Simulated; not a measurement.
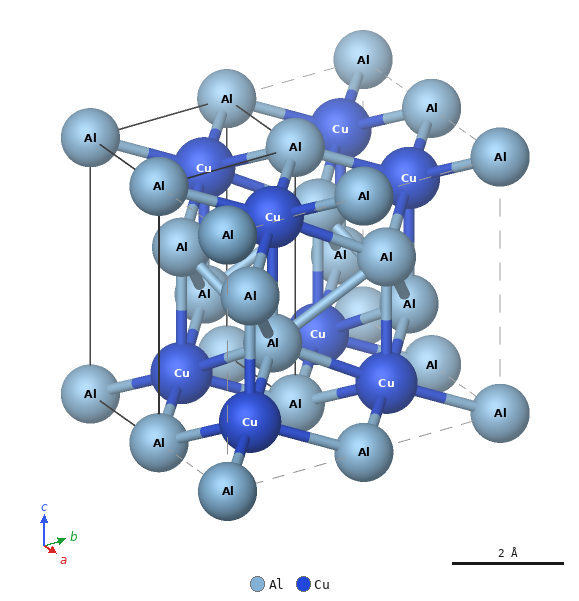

The figure gives a ball-and-stick picture of the atoms, viewed slightly off an axis. A block of 2×2×1 cells is shown, with one conventional unit cell in solid outline.

Al3Cu2, space group P-3m1 (No. 164), a = 3.77 Å, b = 3.77 Å, c = 4.78 Å, α = 90.00°, β = 90.00°, γ = 120.00°.

Computational set-up: DFT PBEsol, scalar-relativistic, plane waves, PAW, an energy cutoff of 420 eV, a 12×12×10 sampling of the Brillouin zone, Gaussian smearing of 0.15 eV, no spin polarisation.

Question: What is the band gap, if any?

Answer: No gap: in this calculation bands cross the Fermi level.

Question: How far is the cell from zero pressure?

Answer: The computed pressure is 37.8 GPa (compressed: it would expand). The stress isn't hydrostatic: its largest component is 42.3 GPa in size.

Its origin is a structure listed in the Materials Project. The cell was then strained or its atoms displaced on purpose. An electronic-structure calculation with the program was run on it.

At this level of theory the run's own cell isn't at rest (compressed, at 38 GPa), so its distances can differ from those at equilibrium, the more so the softer the solid.

The PBEsol single point behind this (5 atoms in its input) took 22 s (wall time) on 2 threads of AMD EPYC (Zen 3), with a peak memory of 0.51 GiB. Command: `dft run input.yaml --threads 2 --pin off --max-ram 5120MiB --backend cpu --events-out ev --progress --plain --runs-dir out`. The host was shared with other jobs. The program was a development build.
